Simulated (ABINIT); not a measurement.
# PtSe2: single-point calculation

PtSe2 (3 atoms in the cell), computed with Kohn-Sham DFT of a periodic cell, RPBE, JTH PAW PBE v2.0, no spin polarisation (ABINIT 10.8.3).

The structure derives from an entry of the Crystallography Open Database.

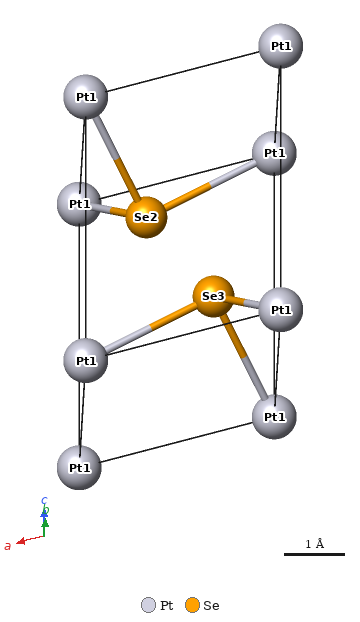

Fig. 1: The input geometry (ball-and-stick view of the cell of the calculation, seen at an oblique angle; atoms are numbered from 1 in the order of the input). An atom can appear more than once, as a periodic image. Near neighbours in the periodic cell (some may lie outside the picture): Pt has 6 Se at 2.49 Å; Se has 3 Pt at 2.49 Å.

**Key numbers**

```csv
quantity,value
outcome,converged
space group (tolerance 0.01 Å),P-3m1 (164)
electrons treated,22
free energy,−1253.8694 eV
Fermi energy,3.963 eV
gap on the k-point mesh,none (metallic)
pressure,10.35 GPa
largest force (length of the vector),0.735 eV/Å
hardware,"1 thread of Arm Neoverse V1, 24 GiB of memory available, shared host"
wall time,47 s
peak memory,0.14 GiB
```

Spin–orbit coupling is left out, which matters for Pt. The cell is under a pressure of 10.4 GPa at this level, so it is not at its volume of zero pressure.

**Input file**
```
# Pseudopotentials
pp_dirpath "./"
pseudos "Pt.GGA_PBE-JTH.xml, Se.GGA_PBE-JTH.xml"

# Structure
acell 3*1.0 Angstrom
rprim
     3.7240000000     0.0000000000     0.0000000000
    -1.8620000000     3.2250786037     0.0000000000
     0.0000000000     0.0000000000     5.0620000000
ntypat 2
znucl 78 34
natom 3
typat 1 2 2
xcart
     0.0000000000     0.0000000000     0.0000000000
     3.5186700444     2.0315050969     7.1743452321
    -0.0000000004     4.0630101945     2.3914484107

# Plane-wave basis
ecut 19.0
pawecutdg 38.0
pawxcdev 0

# k points
kptopt 1
ngkpt 8 8 5
nshiftk 1
shiftk 0.0 0.0 0.0

# Exchange and correlation
ixc 15

# Bands and occupations
nband 15
occopt 3
tsmear 0.00183747

# SCF cycle
nstep 100
tolvrs 1.0e-9

# Output
iomode 3
prtwf 0
prteig 0
prtebands 0
enunit 2
prtden 1
prtvha 1
prtvclmb 1
prtpot 1
```

Launched with:
```bash
abinit run.abi > log 2>&1
```

**What the program printed**
```
.Version 10.8.3 of ABINIT
 Symmetries : space group P-3 m 1 (#164); Bravais hP (primitive hexag.)
================================================================================
 Values of the parameters that define the memory need of the present run
     intxc =       0    ionmov =       0      iscf =      17    lmnmax =      18
     lnmax =       6     mgfft =      40  mpssoang =       3    mqgrid =    3001
     natom =       3  nloc_mem =       2    nspden =       1   nspinor =       1
    nsppol =       1      nsym =      12    n1xccc =       1    ntypat =       2
    occopt =       3   xclevel =       2
       mpw =        1635          nfft =       36000          nkpt =          40
 PAW method is used; the additional fine FFT grid is defined by:
   mgfftf=        54    nfftf =     86400
================================================================================
================================================================================

--------------------------------------------------------------------------------
------------- Echo of variables that govern the present computation ------------
--------------------------------------------------------------------------------
 -outvars: echo values of preprocessed input variables --------
            acell      1.8897261259E+00  1.8897261259E+00  1.8897261259E+00 Bohr
              amu      1.95080000E+02  7.89600000E+01
             ecut      1.90000000E+01 Hartree
           enunit           2
              ixc          15
         kptrlatt        8    0    0      0    8    0      0    0    5
          kptrlen      4.78289682E+01
            natom           3
            nband          15
            ngfft          30      30      40
          ngfftdg          40      40      54
             nkpt          40
            nstep         100
             nsym          12
           ntypat           2
           occopt           3
        pawecutdg      3.80000000E+01 Hartree
         pawxcdev           0
        prtebands           0
           prteig           0
           prtpot           1
         prtvclmb           1
           prtvha           1
            prtwf           0
            rprim      3.7240000000E+00  0.0000000000E+00  0.0000000000E+00
                      -1.8620000000E+00  3.2250786037E+00  0.0000000000E+00
                       0.0000000000E+00  0.0000000000E+00  5.0620000000E+00
          spgroup         164
           tolvrs      1.00000000E-09
           tsmear      1.83747000E-03 Hartree
            typat      1  2  2
           useylm           1
           xangst      0.0000000000E+00  0.0000000000E+00  0.0000000000E+00
                       1.8620000000E+00  1.0750262012E+00  3.7964999991E+00
                       9.4261207053E-18  2.1500524025E+00  1.2655000009E+00
            xcart      0.0000000000E+00  0.0000000000E+00  0.0000000000E+00
                       3.5186700464E+00  2.0315050985E+00  7.1743452354E+00
                       1.7812786563E-17  4.0630101970E+00  2.3914484140E+00
             xred      0.0000000000E+00  0.0000000000E+00  0.0000000000E+00
                       6.6666666667E-01  3.3333333333E-01  7.4999999983E-01
                       3.3333333333E-01  6.6666666667E-01  2.5000000017E-01
            znucl       78.00000   34.00000

================================================================================

 chkinp: Checking input parameters for consistency.

================================================================================
== DATASET  1 ==================================================================

--- !DatasetInfo
iteration_state: {dtset: 1, }
dimensions: {natom: 3, nkpt: 40, mband: 15, nsppol: 1, nspinor: 1, nspden: 1, mpw: 1635, }
cutoff_energies: {ecut:  19.0, pawecutdg:  38.0, }
electrons: {nelect:   2.20000000E+01, charge:   0.00000000E+00, occopt:   3.00000000E+00, tsmear:   1.83747000E-03, }
meta: {optdriver: 0, ionmov: 0, optcell: 0, iscf: 17, paral_kgb: 0, }
...

 Exchange-correlation functional for the present dataset will be:
  GGA: RPBE functional - ixc=15
  Hammer, L. B. Hansen, and J. K. Norskov, PRB 59, 7413 (1999)

 Real(R)+Recip(G) space primitive vectors, cartesian coordinates (Bohr,Bohr^-1):
 R(1)=  7.0373401  0.0000000  0.0000000  G(1)=  0.1420991  0.0820410  0.0000000
 R(2)= -3.5186700  6.0945153  0.0000000  G(2)=  0.0000000  0.1640820  0.0000000
 R(3)=  0.0000000  0.0000000  9.5657936  G(3)=  0.0000000  0.0000000  0.1045392
 Unit cell volume ucvol=  4.1026902E+02 bohr^3
 Angles (23,13,12)=  9.00000000E+01  9.00000000E+01  1.20000000E+02 degrees

 Coarse grid specifications (used for wave-functions):

 getcut: wavevector=  0.0000  0.0000  0.0000  ngfft=  30  30  40
         ecut(hartree)=     19.000   => boxcut(ratio)=   2.13107

 Fine grid specifications (used for densities):

 getcut: wavevector=  0.0000  0.0000  0.0000  ngfft=  40  40  54
         ecut(hartree)=     38.000   => boxcut(ratio)=   2.03430

--- Pseudopotential description ------------------------------------------------
- pspini: atom type   1  psp file is ./Pt.GGA_PBE-JTH.xml
 Pseudopotential format is: paw10
 basis_size (lnmax)=  6 (lmn_size= 18), orbitals=   0   0   1   1   2   2
 Spheres core radius: rc_sph= 2.51621648
 Shapefunction is SIN type: shapef(r)=[sin(pi*r/rshp)/(pi*r/rshp)]**2
 Radius for shape functions =  2.25451594
 Compensation charge density is not taken into account in XC energy/potential

- pspini: atom type   2  psp file is ./Se.GGA_PBE-JTH.xml
 Pseudopotential format is: paw10
 basis_size (lnmax)=  4 (lmn_size=  8), orbitals=   0   0   1   1
 Spheres core radius: rc_sph= 2.21132333
 Shapefunction is BESSEL type: shapef(r,l)=aa(1,l)*jl(q(1,l)*r)+aa(2,l)*jl(q(2,l)*r)
 Radius for shape functions =  2.00656599
 Compensation charge density is not taken into account in XC energy/potential

   2.07420303E+03                                ecore*ucvol(ha*bohr**3)
--------------------------------------------------------------------------------

================================================================================

--- !BeginCycle
iteration_state: {dtset: 1, }
solver: {iscf: 17, nstep: 100, nline: 4, wfoptalg: 10, }
tolerances: {tolvrs: 1.00E-09, }
...

     iter   Etot(hartree)      deltaE(h)  residm     nres2
 ETOT  1  -45.999500255761    -4.600E+01 6.193E-02 1.350E+01
 ETOT  2  -46.175582492471    -1.761E-01 1.853E-02 1.620E+01
 ETOT  3  -46.063569450204     1.120E-01 4.767E-03 1.150E+00
 ETOT  4  -46.078441457783    -1.487E-02 9.445E-04 2.729E-01
 ETOT  5  -46.078843821923    -4.024E-04 1.023E-03 4.265E-02
 ETOT  6  -46.078875030273    -3.121E-05 2.690E-04 1.117E-02
 ETOT  7  -46.078832967632     4.206E-05 4.788E-04 2.512E-03
 ETOT  8  -46.078851661385    -1.869E-05 1.096E-04 3.699E-04
 ETOT  9  -46.078851728495    -6.711E-08 1.904E-04 8.804E-05
 ETOT 10  -46.078851506437     2.221E-07 3.900E-05 4.268E-06
 ETOT 11  -46.078851709619    -2.032E-07 6.663E-05 2.672E-06
 ETOT 12  -46.078851709381     2.384E-10 1.303E-05 1.011E-06
 ETOT 13  -46.078851712230    -2.849E-09 2.226E-05 8.222E-08
 ETOT 14  -46.078851715659    -3.429E-09 4.266E-06 7.666E-08
 ETOT 15  -46.078851715835    -1.763E-10 7.314E-06 4.145E-09
 ETOT 16  -46.078851715865    -2.950E-11 1.387E-06 3.352E-10

 At SCF step   16       nres2   =  3.35E-10 < tolvrs=  1.00E-09 =>converged.

 Cartesian components of stress tensor (hartree/bohr^3)
  sigma(1 1)= -3.75465005E-04  sigma(3 2)=  0.00000000E+00
  sigma(2 2)= -3.75465005E-04  sigma(3 1)=  0.00000000E+00
  sigma(3 3)= -3.04520210E-04  sigma(2 1)=  0.00000000E+00

--- !ResultsGS
iteration_state: {dtset: 1, }
comment   : Summary of ground state results
lattice_vectors:
- [  7.0373401,   0.0000000,   0.0000000, ]
- [ -3.5186700,   6.0945153,   0.0000000, ]
- [  0.0000000,   0.0000000,   9.5657936, ]
lattice_lengths: [   7.03734,    7.03734,    9.56579, ]
lattice_angles: [ 90.000,  90.000, 120.000, ] # degrees, (23, 13, 12)
lattice_volume:   4.1026902E+02
convergence: {deltae: -2.950E-11, res2:  3.352E-10, residm:  1.387E-06, diffor: null, }
etotal    :  -4.60788517E+01
entropy   :   0.00000000E+00
fermie    :   1.45646014E-01
cartesian_stress_tensor: # hartree/bohr^3
- [ -3.75465005E-04,   0.00000000E+00,   0.00000000E+00, ]
- [  0.00000000E+00,  -3.75465005E-04,   0.00000000E+00, ]
- [  0.00000000E+00,   0.00000000E+00,  -3.04520210E-04, ]
pressure_GPa:   1.0351E+01
xred      :
- [  0.0000E+00,   0.0000E+00,   0.0000E+00, Pt]
- [  6.6667E-01,   3.3333E-01,   7.5000E-01, Se]
- [  3.3333E-01,   6.6667E-01,   2.5000E-01, Se]
cartesian_forces: # hartree/bohr
- [  2.55081720E-29,  -4.41814499E-29,  -0.00000000E+00, ]
- [ -1.27540860E-29,  -6.62721749E-29,  -1.42961670E-02, ]
- [ -1.27540860E-29,   1.10453625E-28,   1.42961670E-02, ]
force_length_stats: {min:   5.10163440E-29, max:   1.42961670E-02, mean:   9.53077803E-03, }
...

 Integrated electronic density in atomic spheres:
 ------------------------------------------------
 Atom  Sphere_radius  Integrated_density
    1        2.51622          8.72517069
    2        2.21132          3.93246020
    3        2.21132          3.93246020

================================================================================

 ----iterations are completed or convergence reached----

 Mean square residual over all n,k,spin=   50.356E-10; max=  13.873E-07
 reduced coordinates (array xred) for    3 atoms
       0.000000000000      0.000000000000      0.000000000000
       0.666666666667      0.333333333333      0.749999999829
       0.333333333333      0.666666666667      0.250000000171
 rms dE/dt=  6.4467E-02; max dE/dt=  1.3675E-01; dE/dt below (all hartree)
    1       0.000000000000      0.000000000000      0.000000000000
    2       0.000000000000      0.000000000000      0.136754183866
    3       0.000000000000     -0.000000000000     -0.136754183866

 cartesian coordinates (angstrom) at end:
    1      0.00000000000000     0.00000000000000     0.00000000000000
    2      1.86200000000000     1.07502620123333     3.79649999913411
    3      0.00000000000000     2.15005240246667     1.26550000086589

 cartesian forces (hartree/bohr) at end:
    1      0.00000000000000    -0.00000000000000    -0.00000000000000
    2     -0.00000000000000    -0.00000000000000    -0.01429616703846
    3     -0.00000000000000     0.00000000000000     0.01429616703846
 frms,max,avg= 6.7392778E-03 1.4296167E-02   0.000E+00  0.000E+00  0.000E+00 h/b

 cartesian forces (eV/Angstrom) at end:
    1      0.00000000000000    -0.00000000000000    -0.00000000000000
    2     -0.00000000000000    -0.00000000000000    -0.73513846660284
    3     -0.00000000000000     0.00000000000000     0.73513846660284
 frms,max,avg= 3.4654760E-01 7.3513847E-01   0.000E+00  0.000E+00  0.000E+00 e/A
 length scales=  1.889726125908  1.889726125908  1.889726125908 bohr
              =  1.000000000000  1.000000000000  1.000000000000 angstroms
 Fermi (or HOMO) energy (hartree) =   0.14565   Average Vxc (hartree)=  -0.38628
 Eigenvalues (hartree) for nkpt=  40  k points:
 kpt#   1, nband= 15, wtk=  0.00313, kpt=  0.0000  0.0000  0.0000 (reduced coord)
  -0.43354   -0.32996   -0.12099   -0.09550   -0.09550   -0.00539   -0.00539    0.04785
   0.10424    0.10424    0.15867    0.19639    0.19639    0.27952    0.30242
      occupation numbers for kpt#   1
   2.00000    2.00000    2.00000    2.00000    2.00000    2.00000    2.00000    2.00000
   2.00000    2.00000    0.00167    0.00000    0.00000    0.00000    0.00000
 prteigrs : prtvol=0 or 1, do not print more k-points.

 Fermi (or HOMO) energy (eV) =   3.96323   Average Vxc (eV)= -10.51120
 Eigenvalues (   eV  ) for nkpt=  40  k points:
 kpt#   1, nband= 15, wtk=  0.00313, kpt=  0.0000  0.0000  0.0000 (reduced coord)
 -11.79730   -8.97878   -3.29233   -2.59878   -2.59878   -0.14670   -0.14670    1.30202
   2.83656    2.83656    4.31755    5.34394    5.34394    7.60623    8.22930
 prteigrs : prtvol=0 or 1, do not print more k-points.

--- !EnergyTerms
iteration_state     : {dtset: 1, }
comment             : Components of total free energy in Hartree
kinetic             :  1.48027821545863E+01
hartree             :  8.16097113431033E+00
xc                  : -1.55866725560849E+01
Ewald energy        : -4.30911327896093E+01
psp_core            :  5.05571455010832E+00
local_psp           : -2.50694425110271E+01
PAW spherical_terms :  9.64911718537523E+00
internal            : -4.60786628323412E+01
'-kT*entropy'       : -1.90798850967353E-04
total_energy        : -4.60788536311921E+01
total_energy_eV     : -1.25386948393039E+03
...

--- !EnergyTermsDC
iteration_state     : {dtset: 1, }
comment             : '"Double-counting" decomposition of free energy'
band_energy         : -1.67829543139636E+00
Ewald energy        : -4.30911327896093E+01
psp_core            :  5.05571455010832E+00
xc_dc               : -1.31901869251675E+01
PAW spherical_terms :  6.82523967905117E+00
internal            : -4.60786609170137E+01
'-kT*entropy'       : -1.90798850967353E-04
total_energy_dc     : -4.60788517158647E+01
total_energy_dc_eV  : -1.25386943181168E+03
...

--- !EnergyTermsWithPAWCore
iteration_state     : {dtset: 1, }
comment             : 'Components of total free energy, including PAW core contributions'
Total energy        : -2.32749078118815E+04
Total energy DC     : -2.32749078099661E+04
Total energy (eV)   : -6.33342506308707E+05
Total energy DC (eV): -6.33342506256588E+05
...

 Cartesian components of stress tensor (hartree/bohr^3)
  sigma(1 1)= -3.75465005E-04  sigma(3 2)=  0.00000000E+00
  sigma(2 2)= -3.75465005E-04  sigma(3 1)=  0.00000000E+00
  sigma(3 3)= -3.04520210E-04  sigma(2 1)=  0.00000000E+00

-Cartesian components of stress tensor (GPa)         [Pressure=  1.0351E+01 GPa]
- sigma(1 1)= -1.10465618E+01  sigma(3 2)=  0.00000000E+00
- sigma(2 2)= -1.10465618E+01  sigma(3 1)=  0.00000000E+00
- sigma(3 3)= -8.95929390E+00  sigma(2 1)=  0.00000000E+00

== END DATASET(S) ==============================================================
================================================================================

 -outvars: echo values of variables after computation  --------
            acell      1.8897261259E+00  1.8897261259E+00  1.8897261259E+00 Bohr
           etotal     -4.6078851716E+01
            fcart      2.5508172005E-29 -4.4181449920E-29 -0.0000000000E+00
                      -1.2754086002E-29 -6.6272174880E-29 -1.4296167038E-02
                      -1.2754086002E-29  1.1045362480E-28  1.4296167038E-02
            rprim      3.7240000000E+00  0.0000000000E+00  0.0000000000E+00
                      -1.8620000000E+00  3.2250786037E+00  0.0000000000E+00
                       0.0000000000E+00  0.0000000000E+00  5.0620000000E+00
           strten     -3.7546500485E-04 -3.7546500490E-04 -3.0452021015E-04
                       0.0000000000E+00  0.0000000000E+00  0.0000000000E+00
           xangst      0.0000000000E+00  0.0000000000E+00  0.0000000000E+00
                       1.8620000000E+00  1.0750262012E+00  3.7964999991E+00
                       9.4261207053E-18  2.1500524025E+00  1.2655000009E+00
             xred      0.0000000000E+00  0.0000000000E+00  0.0000000000E+00
                       6.6666666667E-01  3.3333333333E-01  7.4999999983E-01
                       3.3333333333E-01  6.6666666667E-01  2.5000000017E-01
 Calculation completed.
```

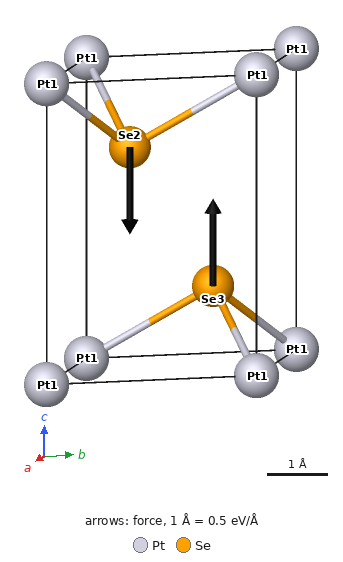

Fig. 2: Forces on the atoms as black arrows (ball-and-stick view of the cell of the calculation, seen slightly off an axis; atoms are numbered from 1 in the order of the input). The largest act on Se2, Se3 (0.74 eV/Å). The geometry is not a stationary point of this energy.
